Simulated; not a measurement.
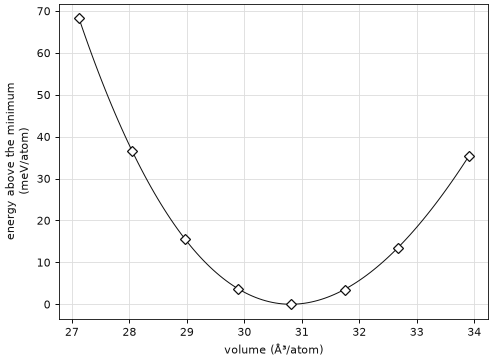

The plot gives the computed energy above the minimum against volume for Y, space group Fm-3m (No. 225).

Cell as given: a = 3.519 Å, b = 3.519 Å, c = 3.519 Å, α = 60.00°, β = 60.00°, γ = 60.00°; 1 atom.

Calculation: third-order Birch-Murnaghan fit to density functional energies at scaled volumes of the given relaxed cell, shape and atoms relaxed at each volume (as far as symmetry leaves them free); energies count from the fitted minimum; plane waves with PAW datasets, Γ-centred k mesh. Level: PBEsol, no spin polarisation.

wave cutoff 420 eV; k mesh 14×14×14; occupations Gaussian; smearing width 0.1 eV.

Question: Give the fitted equation-of-state parameters.

Answer: A third-order Birch–Murnaghan fit gives V0 = 30.81 Å³/atom, B0 = 41.6 GPa and B′ = 3.2.

Question: Is there a gap?

Answer: No, the levels on the k mesh show a metal at every point.

Wall time of the runs, where recorded: PBEsol single point (7 runs), 1.5 to 1.6 s each; PBEsol cell relaxation, 5.6 s. They ran on one thread of Arm Neoverse V2. The times give a sense of scale, and aren't a controlled comparison. The hosts were shared, so the times are rough. The program was a development build.
